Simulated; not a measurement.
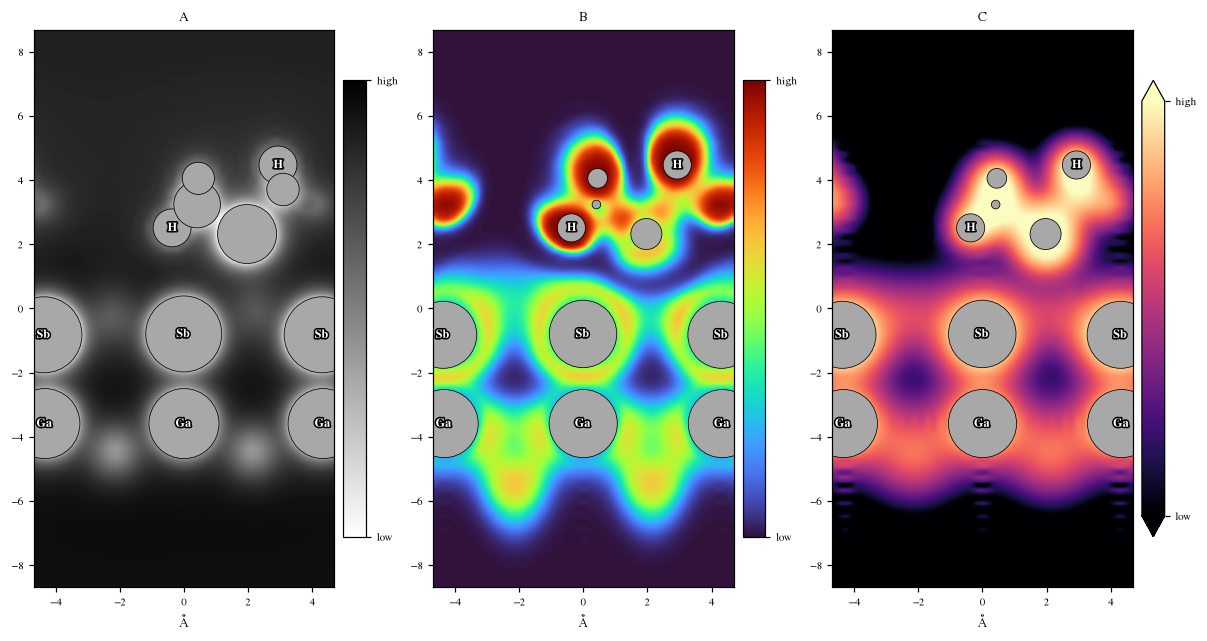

Ga$_{8}$Sb$_{8}$H$_{6}$C$_{2}$SO (slab): 3 fields on the (100) plane of the calculation cell, a cut from vacuum to vacuum, with unlabelled colour scales. Grey discs cover the atomic cores.

The calculation used DFT PBE+D3(BJ), scalar-relativistic, plane waves, PAW.

```yaml
crystal:
  lattice:
    - [8.66808, 0.00000, 0.00000]
    - [-4.33404, 7.50678, 0.00000]
    - [0.00000, 0.00000, 25.66721]
  atoms:
    - { symbol: Sb, position: [0.50000, 0.00000, 0.31168] }
    - { symbol: Sb, position: [0.50000, 0.50000, 0.31168] }
    - { symbol: Sb, position: [0.00000, 0.00000, 0.31168] }
    - { symbol: Sb, position: [0.00000, 0.50000, 0.31168] }
    - { symbol: Ga, position: [0.16667, 0.83333, 0.34615] }
    - { symbol: Ga, position: [0.16667, 0.33333, 0.34615] }
    - { symbol: Ga, position: [0.66667, 0.83333, 0.34615] }
    - { symbol: Ga, position: [0.66667, 0.33333, 0.34615] }
    - { symbol: Sb, position: [0.68033, 0.85632, 0.45553] }
    - { symbol: Sb, position: [0.68231, 0.32432, 0.45462] }
    - { symbol: Sb, position: [0.17282, 0.83558, 0.45499] }
    - { symbol: Sb, position: [0.14703, 0.32019, 0.45395] }
    - { symbol: Ga, position: [0.33958, 0.65890, 0.47585] }
    - { symbol: Ga, position: [0.34532, 0.18030, 0.48029] }
    - { symbol: Ga, position: [0.82918, 0.66371, 0.47464] }
    - { symbol: Ga, position: [0.83706, 0.16991, 0.50912] }
    - { symbol: C, position: [0.11104, 0.85283, 0.61210] }
    - { symbol: S, position: [0.11533, 0.03452, 0.57628] }
    - { symbol: C, position: [0.07762, 0.14482, 0.63034] }
    - { symbol: O, position: [0.31433, 0.15981, 0.56339] }
    - { symbol: H, position: [0.14510, 0.77989, 0.58376] }
    - { symbol: H, position: [0.97513, 0.76651, 0.62659] }
    - { symbol: H, position: [0.20839, 0.90588, 0.64391] }
    - { symbol: H, position: [0.18027, 0.17799, 0.66011] }
    - { symbol: H, position: [0.08414, 0.26464, 0.61396] }
    - { symbol: H, position: [0.94339, 0.05647, 0.64561] }
```

Match the panels to the quantities (electron localisation function, electrostatic potential energy of an electron and valence pseudo-density).

Answer. Panel A: electrostatic potential energy of an electron (low next to the atoms, rising into the space between them). Panel B: electron localisation function. Panel C: valence pseudo-density.

Time and hardware: the PBE+D3(BJ) relaxation behind this (26 atoms in its input) needed 40 min on 4 threads of Arm Neoverse V1, with a peak memory of 5.1 GiB. Command: `dft run input.yaml --threads 4 --pin off --max-ram 10240MiB --backend cpu --events-out ev --progress --plain --runs-dir out`. The host was shared with other jobs. The program was a development build.
